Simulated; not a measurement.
ZnCdSeS and related structures: several calculations on one system

## 1. Relaxation

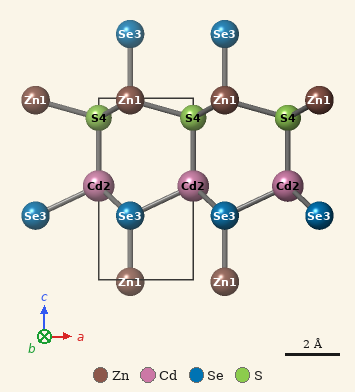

This is the input geometry for a relaxation of a crystal of ZnCdSeS (set up in P3m1). A ball-and-stick model of the cell of the calculation, repeated 2 × 1 × 1 with one cell outlined, seen along the b axis.

Theory: DFT PBE, scalar-relativistic, plane waves, PAW.

The input:
```yaml
crystal:
  lattice:
    - [4.1075228786, 0.0, 0.0]
    - [-2.0537614393, 3.5572191595, 0.0]
    - [0.0, 0.0, 6.827649]
  atoms:
    - { symbol: Zn, position: [0.33333333, 0.66666667, 0.989503] }
    - { symbol: Cd, position: [0.0, 0.0, 0.51697] }
    - { symbol: Se, position: [0.33333333, 0.66666667, 0.353565] }
    - { symbol: S, position: [0.0, 0.0, 0.891962] }
basis:
  ecutwfc: 420
kpoints:
  mp_grid: { grid: [12, 12, 6] }
hamiltonian:
  xc: pbe
scf:
  occupations: { method: gaussian, width: 0.02 }
output:
  forces: true
  stress: true
  eigenvalues: true
relax:
  adjacent_minimum: "off"
  f_tol: 0.005
  max_steps: 80
  cell: { stress_tol: 0.05 }
```

Launched with:
```bash
dft run input.yaml --threads 4 --pin off --max-ram 9216MiB --backend cpu --events-out ev --progress --plain --runs-dir out
```

**What does the optimiser find from here?**

The largest moves relative to the cell, 0.005 Å, are those of Zn1 and Se3. Se3 goes along −c. By element the largest moves are Se 0.005 Å, Zn 0.005 Å, Cd 0.004 Å, S 0.004 Å. The drawn cell changes as follows: a = b 4.108 → 4.089 Å (−0.5 %), c 6.828 → 6.830 Å (0.0 %); the volume changes by −0.9 %. Among the contacts that change: Zn1–Se3 2.486 → 2.476 Å, Zn1–S4 2.463 → 2.455 Å, Cd2–S4 2.560 → 2.553 Å, Cd2–Se3 2.621 → 2.615 Å. The space group stays P3m1 (No. 156). After 3 accepted moves (4 points after the start) the energy has fallen by 0.4 meV per atom. Largest force component: 0.036 eV/Å at the start, 0.0019 eV/Å at the end. The pressure goes from −0.44 to 0.00 GPa. At 1 point the geometry stayed and the basis and grid were re-selected for the new cell (energy shift of 0.1 meV per atom at most each time).

## 2. Relaxation

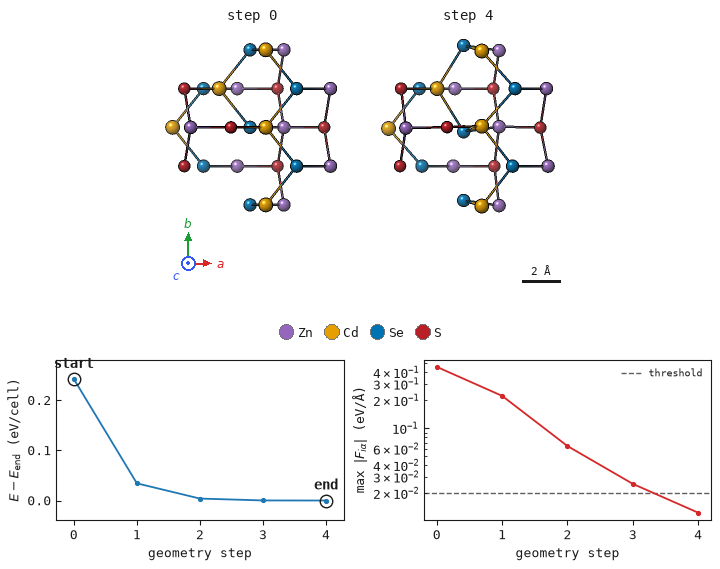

First and last geometry of a relaxation of a defect cell of composition Zn$_{4}$Cd$_{3}$Se$_{4}$S$_{4}$, with the history of the run. Style: ball-and-stick. Shown: the atoms within 5.0 Å of the atom that moves most (axes of the conventional cell (2 times the calculation's cell) (origin shifted)), along the c axis. Lengths and directions refer to the drawn axes.

Case: Cd vacancy, atoms relaxed.

Theory: DFT PBE, scalar-relativistic, plane waves, PAW.

The input:
```yaml
crystal:
  lattice:
    - [-2.0444561372, 3.5411019035, -6.8296943621]
    - [-2.0444561372, 3.5411019035, 6.8296943621]
    - [8.177824549, 0.0, 0.0]
  atoms:
    - { symbol: Zn, position: [0.838208288, 0.8284583786, 0.1666666667] }
    - { symbol: Zn, position: [0.338208288, 0.3284583786, 0.1666666667] }
    - { symbol: Zn, position: [0.838208288, 0.8284583786, 0.6666666667] }
    - { symbol: Zn, position: [0.338208288, 0.3284583786, 0.6666666667] }
    - { symbol: Cd, position: [0.7412125497, 0.2587874503, 0.5] }
    - { symbol: Cd, position: [0.2412125497, 0.7587874503, 0.0] }
    - { symbol: Cd, position: [0.7412125497, 0.2587874503, 0.0] }
    - { symbol: Se, position: [0.1569463762, 0.5097202905, 0.1666666667] }
    - { symbol: Se, position: [0.6569463762, 0.0097202905, 0.1666666667] }
    - { symbol: Se, position: [0.1569463762, 0.5097202905, 0.6666666667] }
    - { symbol: Se, position: [0.6569463762, 0.0097202905, 0.6666666667] }
    - { symbol: S, position: [0.0542994528, 0.9457005472, 0.5] }
    - { symbol: S, position: [0.5542994528, 0.4457005472, 0.5] }
    - { symbol: S, position: [0.0542994528, 0.9457005472, 0.0] }
    - { symbol: S, position: [0.5542994528, 0.4457005472, 0.0] }
basis:
  ecutwfc: 420
kpoints:
  mp_grid: { grid: [4, 4, 4] }
hamiltonian:
  xc: pbe
scf:
  occupations: { method: gaussian, width: 0.05 }
output:
  forces: true
  stress: true
  eigenvalues: true
  write_density: true
  write_potential: true
  elf: true
  volumetric_format: npy
relax:
  adjacent_minimum: "off"
  f_tol: 0.02
  max_steps: 50
```

Command:
```bash
dft run input.yaml --threads 4 --pin off --max-ram 9216MiB --backend cpu --events-out ev --progress --plain --runs-dir out
```

> What do the curves and the structures tell?

It converged. The energy falls by 0.242 eV per cell of the calculation in 4 geometry steps. The largest force component goes from 0.46 to 0.012 eV/Å. The largest moves, 0.27 Å, are those of Se10 and Se11. Se11 goes roughly along [−1 −2 −1]. Largest moves by element: Se 0.27 Å, Cd 0.10 Å, Zn 0.09 Å, S 0.06 Å. The cell stays as it was. Near-neighbour distances that change, for instance: Zn1–S12 2.455 → 2.386 Å, Cd5–Se10 2.615 → 2.675 Å, Cd6–Se8 2.615 → 2.671 Å, Zn1–Se9 2.476 → 2.524 Å. Among the angles between lasting bonds that change: Se10–Cd5–Se11 102.8° → 116.7°, Se8–Cd7–Se11 102.8° → 115.3°, Zn3–Se11–Cd5 115.5° → 107.3°.

Limits of the set-up: the periodic images lie only 8.0 Å apart, so the values are limited by the cell's size.

## 3. Vacancy jump

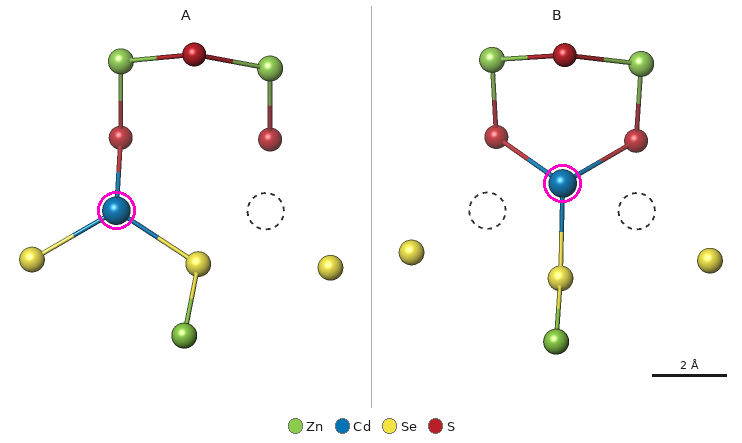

A vacancy jump of cadmium in ZnCdSeS (P3m1 phase), in a neutral cell with 15 atoms, whose images lie 8.0 Å apart. One frame is the relaxed vacancy; in the other the neighbouring Cd atom (ringed) was set half-way along its jump of 4.09 Å and all atoms were relaxed in the symmetry of that start. Dashed circles mark empty sites. The picture is a ball-and-stick view of the slice 3.8 Å thick through the jump, out to 4.8 Å from its middle, seen across the jump.

These are results of DFT PBE, scalar-relativistic, plane waves, PAW, not measurements. Settings: plane-wave cutoff 420 eV; k-point mesh 4 × 4 × 4; occupations gaussian; smearing width 0.05 eV; no spin polarisation; atoms relaxed in a fixed cell; force threshold 0.02 eV/Å.

### What does the half-way point cost?

Frame B is the half-way start after relaxation. It lies 0.84 eV above the relaxed vacancy. The atom stays half-way, bowed 0.70 Å off the straight line. The symmetry of the start was kept and can hold it there, so for a path with one hump at the middle this is the barrier or an upper bound to it. There it has 3 Se, 2 S as nearest neighbours, the closest at 2.61 Å. Both cells are metallic on the mesh.

Limits of the set-up: the periodic images lie only 8.0 Å apart, so the values are limited by the cell's size.

Of two of the runs behind this (PBE relaxation; inputs of 15 atoms), the shorter took 2.8 min of wall time and the longer 3.7 min, on 4 threads of Arm Neoverse V2. The hosts were shared with other jobs. The program was a development build.
